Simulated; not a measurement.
System: fluorite-type AuAl2, space group Fm-3m (No. 225), 3 atoms in the primitive cell. The cell is scaled at fixed shape and fractional positions; at the middle volume, cubic a = 6.000 Å. PBEsol, all-electron LAPW, no spin polarisation, no spin-orbit coupling, 8×8×8 k mesh, Fermi-Dirac smearing of 0.05 eV.

It is a metal. At 18.00 Å³/atom some levels near the Fermi level are X single above at +1.29 eV, L double above at +0.35 eV and K single below at −1.37 eV (named by k point, degeneracy and side).

Question: How does each level move against the Fermi level from 16.92 Å³/atom to 19.08 Å³/atom?

Answer: X single above goes from +1.63 to +0.98 eV, L double above goes from +0.29 to +0.40 eV and K single below goes from −1.50 to −1.27 eV.

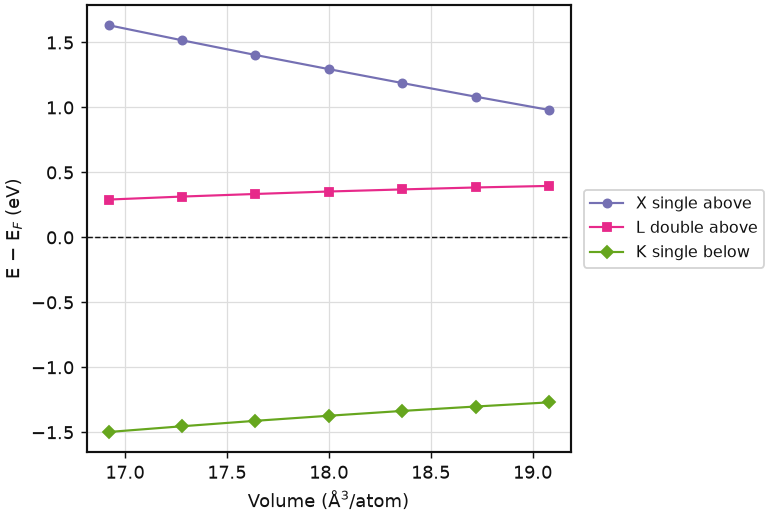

Levels at named k points against volume, from the Fermi level of each run. Each is named by its point, its degeneracy (spin aside) and its side of the Fermi level at the middle volume, where it is the nearest level on that side.

| volume | X single above (eV) | L double above (eV) | K single below (eV) |
| --- | --- | --- | --- |
| 16.92 Å³/atom | 1.63 | 0.29 | −1.50 |
| 17.28 Å³/atom | 1.52 | 0.31 | −1.45 |
| 17.64 Å³/atom | 1.40 | 0.33 | −1.41 |
| 18.00 Å³/atom | 1.29 | 0.35 | −1.37 |
| 18.36 Å³/atom | 1.19 | 0.37 | −1.34 |
| 18.72 Å³/atom | 1.08 | 0.38 | −1.30 |
| 19.08 Å³/atom | 0.98 | 0.40 | −1.27 |

Spin-orbit coupling is left out, which matters for Au. The Fermi level is that of this mesh and smearing. The pressure runs from 8 to −6 GPa along the series.

Run times: 7 timed runs behind this (PBEsol single point; inputs of 3 atoms) took 15 to 18 s of wall time each (median 16 s), on 2 threads of AMD EPYC 7571. Launch command: `dft run input.yaml --threads 2 --pin off --max-ram 6144MiB --backend cpu --events-out ev --progress --plain --runs-dir out`. The hosts were shared, and the program was a development build.
